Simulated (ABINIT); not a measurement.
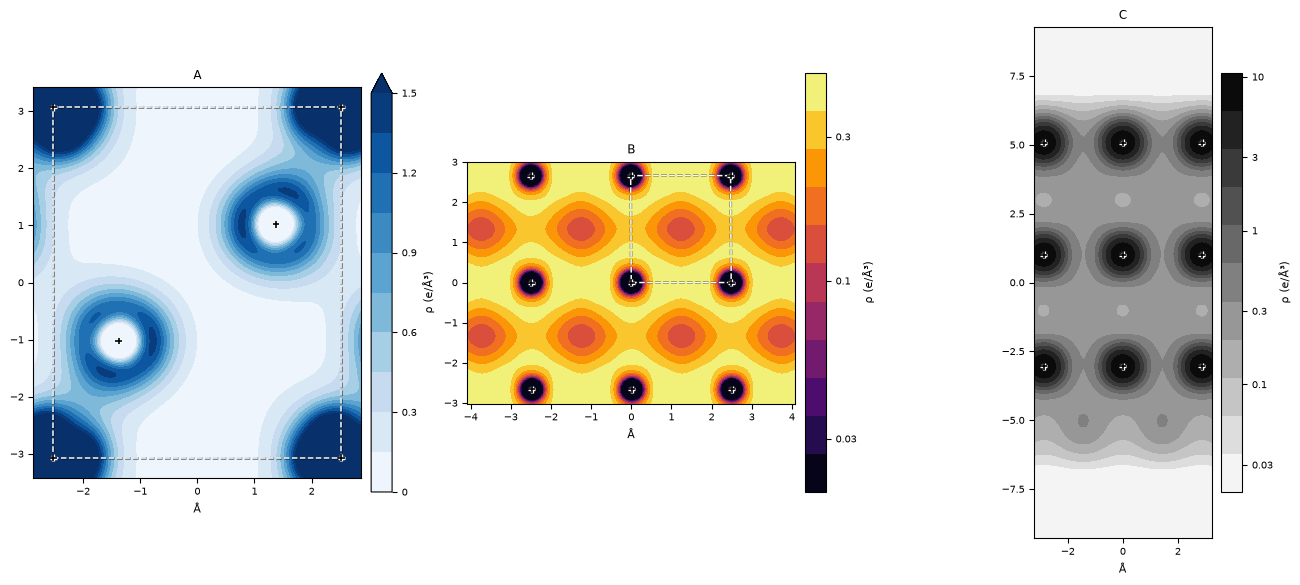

The valence electron density of 3 systems, each on a plane through atoms (crosses mark nuclei in the plane).

All numbers below come from Kohn-Sham DFT of a periodic cell, PBE, JTH PAW PBE v2.0 in ABINIT 10.8.3.

System 1: W (slab), the (100) plane of the calculation cell, a cut from vacuum to vacuum. 

```xyz
6
Lattice="2.8709 0.0000 0.0000 0.0000 2.8709 0.0000 0.0000 0.0000 25.1500" Properties=species:S:1:pos:R:3 pbc="T T T"
W     1.4354    1.4354    7.5000
W     0.0000    0.0000    9.5301
W     1.4354    1.4354   11.5599
W     0.0000    0.0000   13.5901
W     1.4354    1.4354   15.6199
W     0.0000    0.0000   17.6500
```

System 2: PtS$_{2}$, the (110) plane of the conventional cell. Space group P-3m1; not relaxed (largest force 1.4 eV/Å); computed pressure about 12 GPa in this cell.

```yaml
crystal:
  lattice:
    - [3.54320, 0.00000, 0.00000]
    - [-1.77160, 3.06850, 0.00000]
    - [0.00000, 0.00000, 5.03880]
  atoms:
    - { symbol: Pt, position: [0.00000, 0.00000, 0.00000] }
    - { symbol: S, position: [0.66667, 0.33333, 0.77300] }
    - { symbol: S, position: [0.33333, 0.66667, 0.22700] }
```

System 3: Si, the (011) plane of the conventional cell. Space group P-1; a cell that goes back to a database of computed crystals (as listed there, or changed since), not necessarily the ambient phase; computed pressure about 3 GPa in this cell.

### Match each panel to its system.

Panel A is system 2, PtS$_{2}$: the plane holds Pt and S. Pt–S (2.34 Å): ρ is about 0.69 e/Å³ halfway. Panel B is system 3, Si: the plane holds Si. Si–Si (2.49 Å): ρ at the midpoint is about 0.45 e/Å³. Panel C is system 1, W: the plane holds W. W–W (2.87 Å): the density is about 0.35 e/Å³ at the midpoint.

Timing: 3 timed runs behind this needed 26 s to 2 min of wall time each, on 1 to 4 threads or MPI ranks of Arm Neoverse V1. Launch command of the longest: `mpirun --bind-to none -np 4 abinit run.abi > log 2>&1`. The hosts were shared, so the times are rough.
